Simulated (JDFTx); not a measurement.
**Electronic-structure run, with input and output: BaO2**

System: BaO2 (I4/mmm, 3 atoms in the cell).
Method: Kohn-Sham DFT of a periodic cell, LDA, SG15-PBE-1.2, no spin polarisation (JDFTx 1.7.0 (patched build)).

The structure derives from an entry of the Crystallography Open Database. The run did not end well.

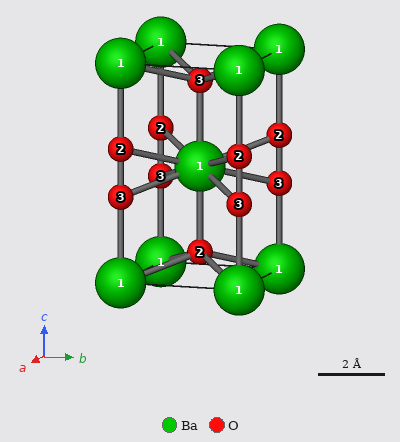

*The input geometry (ball-and-stick view of the cell 2 times as large as that of the calculation, set on its symmetry axes, seen slightly off an axis; atoms are numbered from 1 in the order of the input). An atom can appear more than once, as a periodic image.*

## What the run reported

| quantity | value |
| --- | --- |
| outcome | not converged |
| space group (tolerance 0.01 Å) | I4/mmm (139) |
| electrons treated | 22 |
| gap on the band path | 1.84 eV |
| hardware | 1 thread of Intel Xeon (Sapphire Rapids), 192 GiB of memory available, shared host |
| wall time | 3.3 min |
| peak memory | 0.16 GiB |

## Diagnosis

The run did not converge. Its last values aren't those of a finished run. Notes on the run: WARNING: this pseudopotential is for another kind of functional than that of the calculation, 'lda-PW'; WARNING: the last solve of the electrons (or of bands or displaced states from it) ended unconverged. Points of doubt noted for this run: coarse mesh; top bands loose at some k.

## Input
```
include BaO2.lattice
coords-type Lattice
include BaO2.ionpos

ion-species pseudo/Ba.upf
ion-species pseudo/O.upf
elec-cutoff 50 400
elec-ex-corr lda-PW
elec-smearing Fermi 0.0018374661
elec-n-bands 17
electronic-minimize nIterations 30 energyDiffThreshold 1e-06
davidson-band-ratio 1.3
forces-output-coords Cartesian
include path.kpoints
symmetries none
fix-electron-density run.$VAR

dump-name bands.$VAR
dump End Ecomponents EigStats BandEigs Kpoints Forces
```

## File BaO2.lattice
```
lattice \
   -3.5919914177     3.5919914177     3.5919914177 \
    3.5919914177    -3.5919914177     3.5919914177 \
    6.4048487542     6.4048487542    -6.4048487542
```

## File BaO2.ionpos
```
ion Ba     0.0000000000     0.0000000000     0.0000000000 1
ion O      0.6093000000     0.6093000000     0.0000000000 1
ion O      0.3907000000     0.3907000000     0.0000000000 1
```

## File path.kpoints
```
kpoint +0.0000000000 +0.0000000000 +0.0000000000 0.020000000000
kpoint +0.0000000000 +0.0000000000 +0.0833333333 0.020000000000
kpoint +0.0000000000 +0.0000000000 +0.1666666667 0.020000000000
kpoint +0.0000000000 +0.0000000000 +0.2500000000 0.020000000000
kpoint +0.0000000000 +0.0000000000 +0.3333333333 0.020000000000
kpoint +0.0000000000 +0.0000000000 +0.4166666667 0.020000000000
kpoint +0.0000000000 +0.0000000000 +0.5000000000 0.020000000000
kpoint -0.1572616499 +0.1572616499 +0.5000000000 0.020000000000
kpoint -0.2143847082 +0.2143847082 +0.4428769416 0.020000000000
kpoint -0.2715077666 +0.2715077666 +0.3857538833 0.020000000000
kpoint -0.3286308249 +0.3286308249 +0.3286308249 0.020000000000
kpoint -0.2816835642 +0.2816835642 +0.2816835642 0.020000000000
kpoint -0.2347363035 +0.2347363035 +0.2347363035 0.020000000000
kpoint -0.1877890428 +0.1877890428 +0.1877890428 0.020000000000
kpoint -0.1408417821 +0.1408417821 +0.1408417821 0.020000000000
kpoint -0.0938945214 +0.0938945214 +0.0938945214 0.020000000000
kpoint -0.0469472607 +0.0469472607 +0.0469472607 0.020000000000
kpoint +0.0000000000 +0.0000000000 +0.0000000000 0.020000000000
kpoint +0.1000000000 +0.1000000000 -0.1000000000 0.020000000000
kpoint +0.2000000000 +0.2000000000 -0.2000000000 0.020000000000
kpoint +0.3000000000 +0.3000000000 -0.3000000000 0.020000000000
kpoint +0.4000000000 +0.4000000000 -0.4000000000 0.020000000000
kpoint +0.5000000000 +0.5000000000 -0.5000000000 0.020000000000
kpoint +0.4428769416 +0.5571230584 -0.4428769416 0.020000000000
kpoint +0.3857538833 +0.6142461167 -0.3857538833 0.020000000000
kpoint +0.3286308249 +0.6713691751 -0.3286308249 0.020000000000
kpoint +0.2190872166 +0.6142461167 -0.2190872166 0.020000000000
kpoint +0.1095436083 +0.5571230584 -0.1095436083 0.020000000000
kpoint +0.0000000000 +0.5000000000 +0.0000000000 0.020000000000
kpoint +0.0416666667 +0.4583333333 +0.0416666667 0.020000000000
kpoint +0.0833333333 +0.4166666667 +0.0833333333 0.020000000000
kpoint +0.1250000000 +0.3750000000 +0.1250000000 0.020000000000
kpoint +0.1666666667 +0.3333333333 +0.1666666667 0.020000000000
kpoint +0.2083333333 +0.2916666667 +0.2083333333 0.020000000000
kpoint +0.2500000000 +0.2500000000 +0.2500000000 0.020000000000
kpoint +0.3125000000 +0.3125000000 +0.1481845875 0.020000000000
kpoint +0.3750000000 +0.3750000000 +0.0463691751 0.020000000000
kpoint +0.4375000000 +0.4375000000 -0.0554462374 0.020000000000
kpoint +0.5000000000 +0.5000000000 -0.1572616499 0.020000000000
kpoint +0.5000000000 +0.5000000000 -0.2062242713 0.020000000000
kpoint +0.5000000000 +0.5000000000 -0.2551868928 0.020000000000
kpoint +0.5000000000 +0.5000000000 -0.3041495142 0.020000000000
kpoint +0.5000000000 +0.5000000000 -0.3531121357 0.020000000000
kpoint +0.5000000000 +0.5000000000 -0.4020747571 0.020000000000
kpoint +0.5000000000 +0.5000000000 -0.4510373786 0.020000000000
kpoint +0.5000000000 +0.5000000000 -0.5000000000 0.020000000000
kpoint +0.0000000000 +0.0000000000 +0.5000000000 0.020000000000
kpoint +0.0833333333 +0.0833333333 +0.4166666667 0.020000000000
kpoint +0.1666666667 +0.1666666667 +0.3333333333 0.020000000000
kpoint +0.2500000000 +0.2500000000 +0.2500000000 0.020000000000
```

Launched with:
```bash
jdftx -c 1 -i bands.in -o bands.out
```

## Log
```
*************** JDFTx 1.7.0 (patched build) ***************

Input parsed successfully to the following command list (including defaults):

basis kpoint-dependent
coords-type Lattice
core-overlap-check vector
coulomb-interaction Periodic
davidson-band-ratio 1.3
dump End Forces BandEigs EigStats Ecomponents Kpoints
dump-name bands.$VAR
elec-cutoff 50 400
elec-eigen-algo Davidson
elec-ex-corr lda-PW
elec-n-bands 17 1
elec-smearing Fermi 0.00183747
electronic-minimize  \
	dirUpdateScheme      FletcherReeves \
	linminMethod         DirUpdateRecommended \
	nIterations          30 \
	history              15 \
	knormThreshold       0 \
	maxThreshold         no \
	energyDiffThreshold  1e-06 \
	nEnergyDiff          2 \
	convergeAll          no \
	alphaTstart          1 \
	alphaTmin            1e-10 \
	updateTestStepSize   yes \
	alphaTreduceFactor   0.1 \
	alphaTincreaseFactor 3 \
	nAlphaAdjustMax      3 \
	wolfeEnergy          0.0001 \
	wolfeGradient        0.9 \
	abortOnFailedStep    no \
	fdTest               no
exchange-regularization WignerSeitzTruncated
fix-electron-density run.$VAR
fluid None
fluid-ex-corr lda-TF lda-PZ
fluid-gummel-loop 10 1.000000e-05
fluid-minimize  \
	dirUpdateScheme      PolakRibiere \
	linminMethod         DirUpdateRecommended \
	nIterations          100 \
	history              15 \
	knormThreshold       0 \
	maxThreshold         no \
	energyDiffThreshold  0 \
	nEnergyDiff          2 \
	convergeAll          no \
	alphaTstart          1 \
	alphaTmin            1e-10 \
	updateTestStepSize   yes \
	alphaTreduceFactor   0.1 \
	alphaTincreaseFactor 3 \
	nAlphaAdjustMax      3 \
	wolfeEnergy          0.0001 \
	wolfeGradient        0.9 \
	abortOnFailedStep    no \
	fdTest               no
fluid-solvent H2O 55.338 ScalarEOS \
	epsBulk 78.4 \
	pMol 0.92466 \
	epsInf 1.77 \
	Pvap 1.06736e-10 \
	sigmaBulk 4.62e-05 \
	Rvdw 2.61727 \
	Res 1.42 \
	tauNuc 343133 \
	poleEl 15 7 1
forces-output-coords Cartesian
ion Ba   0.000000000000000   0.000000000000000   0.000000000000000 1
ion O   0.609300000000000   0.609300000000000   0.000000000000000 1
ion O   0.390700000000000   0.390700000000000   0.000000000000000 1
ion-species pseudo/Ba.upf
ion-species pseudo/O.upf
ion-width 0
ionic-minimize  \
	dirUpdateScheme      L-BFGS \
	linminMethod         DirUpdateRecommended \
	nIterations          0 \
	history              15 \
	knormThreshold       0.0001 \
	maxThreshold         no \
	energyDiffThreshold  1e-06 \
	nEnergyDiff          2 \
	convergeAll          no \
	alphaTstart          1 \
	alphaTmin            1e-10 \
	updateTestStepSize   yes \
	alphaTreduceFactor   0.1 \
	alphaTincreaseFactor 3 \
	nAlphaAdjustMax      3 \
	wolfeEnergy          0.0001 \
	wolfeGradient        0.9 \
	abortOnFailedStep    no \
	fdTest               no
kpoint   0.000000000000   0.000000000000   0.000000000000  0.02000000000000
kpoint   0.000000000000   0.000000000000   0.083333333300  0.02000000000000
kpoint   0.000000000000   0.000000000000   0.166666666700  0.02000000000000
kpoint   0.000000000000   0.000000000000   0.250000000000  0.02000000000000
kpoint   0.000000000000   0.000000000000   0.333333333300  0.02000000000000
kpoint   0.000000000000   0.000000000000   0.416666666700  0.02000000000000
kpoint   0.000000000000   0.000000000000   0.500000000000  0.02000000000000
kpoint  -0.157261649900   0.157261649900   0.500000000000  0.02000000000000
kpoint  -0.214384708200   0.214384708200   0.442876941600  0.02000000000000
kpoint  -0.271507766600   0.271507766600   0.385753883300  0.02000000000000
kpoint  -0.328630824900   0.328630824900   0.328630824900  0.02000000000000
kpoint  -0.281683564200   0.281683564200   0.281683564200  0.02000000000000
kpoint  -0.234736303500   0.234736303500   0.234736303500  0.02000000000000
kpoint  -0.187789042800   0.187789042800   0.187789042800  0.02000000000000
kpoint  -0.140841782100   0.140841782100   0.140841782100  0.02000000000000
kpoint  -0.093894521400   0.093894521400   0.093894521400  0.02000000000000
kpoint  -0.046947260700   0.046947260700   0.046947260700  0.02000000000000
kpoint   0.000000000000   0.000000000000   0.000000000000  0.02000000000000
kpoint   0.100000000000   0.100000000000  -0.100000000000  0.02000000000000
kpoint   0.200000000000   0.200000000000  -0.200000000000  0.02000000000000
kpoint   0.300000000000   0.300000000000  -0.300000000000  0.02000000000000
kpoint   0.400000000000   0.400000000000  -0.400000000000  0.02000000000000
kpoint   0.500000000000   0.500000000000  -0.500000000000  0.02000000000000
kpoint   0.442876941600   0.557123058400  -0.442876941600  0.02000000000000
kpoint   0.385753883300   0.614246116700  -0.385753883300  0.02000000000000
kpoint   0.328630824900   0.671369175100  -0.328630824900  0.02000000000000
kpoint   0.219087216600   0.614246116700  -0.219087216600  0.02000000000000
kpoint   0.109543608300   0.557123058400  -0.109543608300  0.02000000000000
kpoint   0.000000000000   0.500000000000   0.000000000000  0.02000000000000
kpoint   0.041666666700   0.458333333300   0.041666666700  0.02000000000000
kpoint   0.083333333300   0.416666666700   0.083333333300  0.02000000000000
kpoint   0.125000000000   0.375000000000   0.125000000000  0.02000000000000
kpoint   0.166666666700   0.333333333300   0.166666666700  0.02000000000000
kpoint   0.208333333300   0.291666666700   0.208333333300  0.02000000000000
kpoint   0.250000000000   0.250000000000   0.250000000000  0.02000000000000
kpoint   0.312500000000   0.312500000000   0.148184587500  0.02000000000000
kpoint   0.375000000000   0.375000000000   0.046369175100  0.02000000000000
kpoint   0.437500000000   0.437500000000  -0.055446237400  0.02000000000000
kpoint   0.500000000000   0.500000000000  -0.157261649900  0.02000000000000
kpoint   0.500000000000   0.500000000000  -0.206224271300  0.02000000000000
kpoint   0.500000000000   0.500000000000  -0.255186892800  0.02000000000000
kpoint   0.500000000000   0.500000000000  -0.304149514200  0.02000000000000
kpoint   0.500000000000   0.500000000000  -0.353112135700  0.02000000000000
kpoint   0.500000000000   0.500000000000  -0.402074757100  0.02000000000000
kpoint   0.500000000000   0.500000000000  -0.451037378600  0.02000000000000
kpoint   0.500000000000   0.500000000000  -0.500000000000  0.02000000000000
kpoint   0.000000000000   0.000000000000   0.500000000000  0.02000000000000
kpoint   0.083333333300   0.083333333300   0.416666666700  0.02000000000000
kpoint   0.166666666700   0.166666666700   0.333333333300  0.02000000000000
kpoint   0.250000000000   0.250000000000   0.250000000000  0.02000000000000
kpoint-folding 1 1 1
latt-move-scale 1 1 1
latt-scale 1 1 1
lattice  \
	  -3.591991417700000    3.591991417700000    3.591991417700000  \
	   3.591991417700000   -3.591991417700000    3.591991417700000  \
	   6.404848754200000    6.404848754200000   -6.404848754200000
lattice-minimize  \
	dirUpdateScheme      L-BFGS \
	linminMethod         DirUpdateRecommended \
	nIterations          0 \
	history              15 \
	knormThreshold       0 \
	maxThreshold         no \
	energyDiffThreshold  1e-06 \
	nEnergyDiff          2 \
	convergeAll          no \
	alphaTstart          1 \
	alphaTmin            1e-10 \
	updateTestStepSize   yes \
	alphaTreduceFactor   0.1 \
	alphaTincreaseFactor 3 \
	nAlphaAdjustMax      3 \
	wolfeEnergy          0.0001 \
	wolfeGradient        0.9 \
	abortOnFailedStep    no \
	fdTest               no
lcao-params -1 1e-06 0.00183747
pcm-variant GLSSA13
perturb-minimize  \
	nIterations            0 \
	algorithm              MINRES \
	residualTol            0.0001 \
	residualDiffThreshold  0.0001 \
	CGBypass               no \
	recomputeResidual      no
spintype no-spin
subspace-rotation-factor 1 yes
symmetries none
symmetry-threshold 0.0001

Applied RMS atom displacement 0 bohrs to make symmetries exact.

---------- Initializing the Grid ----------
R =
[     -3.59199      3.59199      3.59199  ]
[      3.59199     -3.59199      3.59199  ]
[      6.40485      6.40485     -6.40485  ]
unit cell volume = 330.552
G =
[ 2.82613e-17    0.87461   0.490502  ]
[    0.87461 2.82613e-17   0.490502  ]
[    0.87461    0.87461 5.99905e-18  ]
Minimum fftbox size, Smin = [  76  76  76  ]
Chosen fftbox size, S = [  80  80  80  ]

---------- Initializing tighter grid for wavefunction operations ----------
R =
[     -3.59199      3.59199      3.59199  ]
[      3.59199     -3.59199      3.59199  ]
[      6.40485      6.40485     -6.40485  ]
unit cell volume = 330.552
G =
[ 2.82613e-17    0.87461   0.490502  ]
[    0.87461 2.82613e-17   0.490502  ]
[    0.87461    0.87461 5.99905e-18  ]
Minimum fftbox size, Smin = [  56  56  56  ]
Chosen fftbox size, S = [  56  56  56  ]

---------- Exchange Correlation functional ----------
Initalized Slater LDA exchange.
Initalized Perdew-Wang LDA correlation.

---------- Setting up pseudopotentials ----------
Width of ionic core gaussian charges (only for fluid interactions / plotting) set to 0

Reading pseudopotential file 'pseudo/Ba.upf':
  'Ba' pseudopotential, 'PBE' functional
  WARNING: this pseudopotential is for another kind of functional than that of the calculation, 'lda-PW'.
  Generated using ONCVPSP code by D. R. Hamann
  10 valence electrons, 0 orbitals, 8 projectors, 602 radial grid points, with lMax = 3
  Core radius for overlap checks: 2.54 bohrs.

Reading pseudopotential file 'pseudo/O.upf':
  'O' pseudopotential, 'PBE' functional
  WARNING: this pseudopotential is for another kind of functional than that of the calculation, 'lda-PW'.
  Generated using ONCVPSP code by D. R. Hamann
  6 valence electrons, 0 orbitals, 4 projectors, 602 radial grid points, with lMax = 1
  Core radius for overlap checks: 1.29 bohrs.

Initialized 2 species with 3 total atoms.

Folded 50 k-points by 1x1x1 to 50 k-points.

---------- Setting up k-points, bands, fillings ----------
No reducable k-points.
Computing the number of bands and number of electrons
Calculating initial fillings.
nElectrons:  22.000000   nBands: 17   nStates: 50

----- Setting up reduced wavefunction bases (one per k-point) -----
average nbasis = 5584.800 , ideal nbasis = 5581.982

---------- Setting up ewald sum ----------
Optimum gaussian width for ewald sums = 2.295777 bohr.
Real space sum over 1573 unit cells with max indices [  5  5  6  ]
Reciprocal space sum over 3375 terms with max indices [  7  7  7  ]

---------- Allocating electronic variables ----------
Reading n from file 'run.n' ... done
Initializing wave functions:  (No orbitals for LCAO)  bandwidth-limited random numbers

----------- Band structure minimization -------------
Minimization will be done independently for each quantum number.

---- Minimization of quantum number:     0  [ +0.0000000 +0.0000000 +0.0000000 ]  0.040000000 ----
BandDavidson: Iter:   0  Eband: +0.307131367526612
BandDavidson: Iter:   1  Eband: +0.166609973905465  dEband: -1.405214e-01
BandDavidson: Iter:   2  Eband: +0.127495360441721  dEband: -3.911461e-02
BandDavidson: Iter:   3  Eband: +0.115264237277030  dEband: -1.223112e-02
[... 1552 lines of inner loops ...]
BandDavidson: Iter:  30  Eband: +0.113444701186204  dEband: -3.324797e-06
BandDavidson: None of the convergence criteria satisfied after 30 iterations.
BandMinimize: None of the convergence criteria satisfied for 22 of 50 quantum numbers.
	FillingsUpdate:  mu: +0.352903135  nElectrons: 22.000000

Dumping 'bands.eigStats' ...
	eMin: -0.641830 at state 17 ( [ +0.000000 +0.000000 +0.000000 ] spin 0 )
	HOMO: +0.317776 at state 22 ( [ +0.500000 +0.500000 +0.500000 ] spin 0 )
	mu  : +0.352903
	LUMO: +0.385503 at state 22 ( [ +0.500000 +0.500000 +0.500000 ] spin 0 )
	eMax: +0.657694 at state 48 ( [ +0.166667 +0.166667 +0.333333 ] spin 0 )
	HOMO-LUMO gap: +0.067727
	Optical gap  : +0.067727 at state 22 ( [ +0.500000 +0.500000 +0.500000 ] spin 0 )
WARNING: the last solve of the electrons (or of bands or displaced states from it) ended unconverged.
Done!
```
